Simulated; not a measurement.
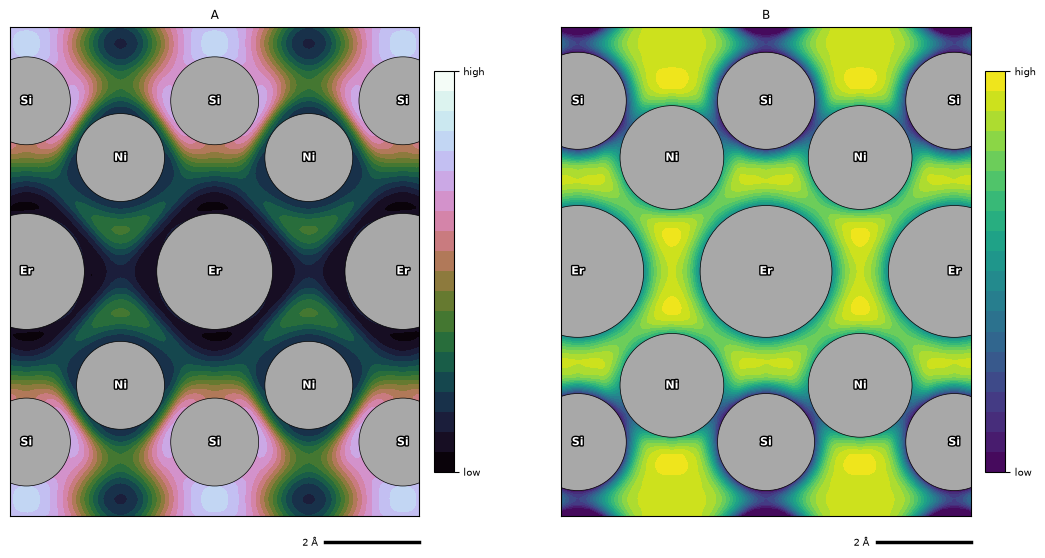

ErSi₂Ni₂: 2 fields on the (100) plane of the conventional cell, with unlabelled colour scales. Grey discs cover the atomic cores.

Space group I4/mmm; computed pressure about −9 GPa in this cell; the SCF solution may not be the lowest one; Hubbard U of 5.39 eV on Er f and 1.48 eV on Ni d only; site moments Er: +3.1 μB and −3.0 μB in one cell of 10 atoms, with smaller moments on Ni (up to +0.09 μB) (antiferromagnetic in this solution, which needn't be the ground state, with nearest magnetic neighbours parallel and the sign changing further off); spin-polarised.

Computed with DFT, PAW plane waves, r2SCAN+U.

```
Er Ni Si
1.0
     3.99970    0.00000    0.00000
     0.00000    3.99970    0.00000
     0.00000    0.00000    9.67998
Er Ni Si
2 4 4
Cartesian
  0.0000 0.0000 0.0000
  1.9998 1.9998 4.8400
  0.0000 1.9998 2.4200
  1.9998 0.0000 7.2600
  1.9998 0.0000 2.4200
  0.0000 1.9998 7.2600
  0.0000 0.0000 3.6252
  1.9998 1.9998 8.4651
  1.9998 1.9998 1.2148
  0.0000 0.0000 6.0548
```

The panels show electron localisation function and electrostatic potential energy of an electron in some order. Assign them.

Answer. Panel A: electron localisation function. Panel B: electrostatic potential energy of an electron (low next to the atoms, rising into the space between them). From the grid: Si–Ni (2.33 Å): the ELF peaks at about 0.70 in the valence shell of Si, 0.9 Å from its nucleus, and is about 0.45 at the midpoint. Er–Ni (3.14 Å): the ELF is about 0.15 at the midpoint (no shared electron pair shows on this line).

Timing: the run behind this (10 atoms in its input) needed 18 min of wall time on 2 threads (processor not recorded). The program was a development build.
